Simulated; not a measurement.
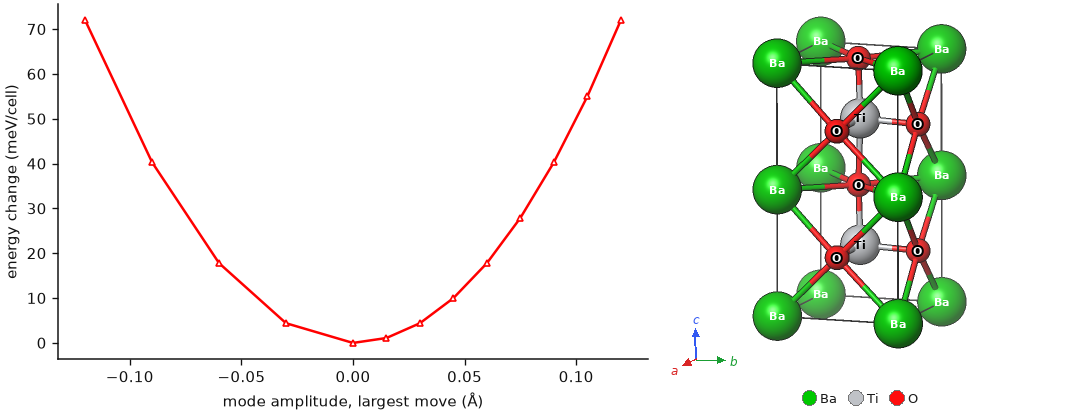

The picture above shows the energy change against mode amplitude for BaTiO₃, space group R3m (No. 160). The cell is drawn beside the plot.

The given structure:
```yaml
crystal:
  lattice:
    - [2.86037, 1.65144, 2.34605]
    - [-2.86037, 1.65144, 2.34605]
    - [0.00000, -6.60575, 4.69211]
  atoms:
    - { symbol: Ba, position: [0.00268, 0.00268, 0.00134] }
    - { symbol: Ba, position: [0.00268, 0.00268, 0.50134] }
    - { symbol: Ti, position: [0.51280, 0.51280, 0.25640] }
    - { symbol: Ti, position: [0.51280, 0.51280, 0.75640] }
    - { symbol: O, position: [0.49032, 0.49032, 0.49129] }
    - { symbol: O, position: [0.49032, 0.49032, 0.99129] }
    - { symbol: O, position: [0.49032, 0.98258, 0.24516] }
    - { symbol: O, position: [0.49032, 0.98258, 0.74516] }
    - { symbol: O, position: [0.98258, 0.49032, 0.24516] }
    - { symbol: O, position: [0.98258, 0.49032, 0.74516] }
```

Displacement pattern for amplitude 1 (x, y, z for each atom, in the order of the cell):
```json
{"atom": "Ba1", "x": "0.00", "y": "-0.53", "z": "-0.85"}
{"atom": "Ba2", "x": "0.00", "y": "0.53", "z": "0.85"}
{"atom": "Ti3", "x": "0.00", "y": "0.04", "z": "0.04"}
{"atom": "Ti4", "x": "0.00", "y": "-0.04", "z": "-0.04"}
{"atom": "O5", "x": "0.00", "y": "0.02", "z": "0.06"}
{"atom": "O6", "x": "0.00", "y": "-0.02", "z": "-0.06"}
{"atom": "O7", "x": "-0.02", "y": "-0.02", "z": "-0.10"}
{"atom": "O8", "x": "0.02", "y": "0.02", "z": "0.10"}
{"atom": "O9", "x": "0.02", "y": "-0.02", "z": "-0.10"}
{"atom": "O10", "x": "-0.02", "y": "0.02", "z": "0.10"}
```

Method: a normal mode of the cell frozen into a crystal at growing amplitude, by plane-wave density functional theory with PAW datasets, free energies less that of the undisturbed cell; scalar-relativistic. Level: PBE+U, no spin polarisation.

- wave cutoff: 420 eV
- k mesh: 6×6×4
- occupations: Gaussian
- smearing width: 0.05 eV
- k shift: (0, 0, 0) (mesh steps)
- start: relaxed

The points at mode amplitude −0.09, −0.03, 0.06 and 0.12 follow from computed ones by symmetry.

Is the starting structure at a minimum along this coordinate?

Yes: the energy rises on both sides of the starting structure, which is therefore a minimum along this path.

What does the calculation give for the harmonic force constant k (E = k x²/2 near the start)?

9.87 eV/Å².

The computed values:

```
mode amplitude, largest move (Å)  energy change (meV/cell)
                          -0.120                      72.0
                          -0.090                      40.3
                          -0.060                      17.8
                          -0.030                       4.4
                           0.000                       0.0
                           0.015                       1.1
                           0.030                       4.4
                           0.045                      10.0
                           0.060                      17.8
                           0.075                      27.9
                           0.090                      40.3
                           0.105                      55.0
                           0.120                      72.0
```

Cost: 9 of the runs behind this (PBE+U single point; inputs of 10 atoms) took 28 to 30 s of wall time each (median 29 s), on 2 threads of Arm Neoverse V1. Launch command: `dft run input.yaml --threads 2 --pin off --max-ram 5120MiB --backend cpu --events-out ev --progress --plain --runs-dir out`. The hosts were shared, so the times are rough. The program was a development build.
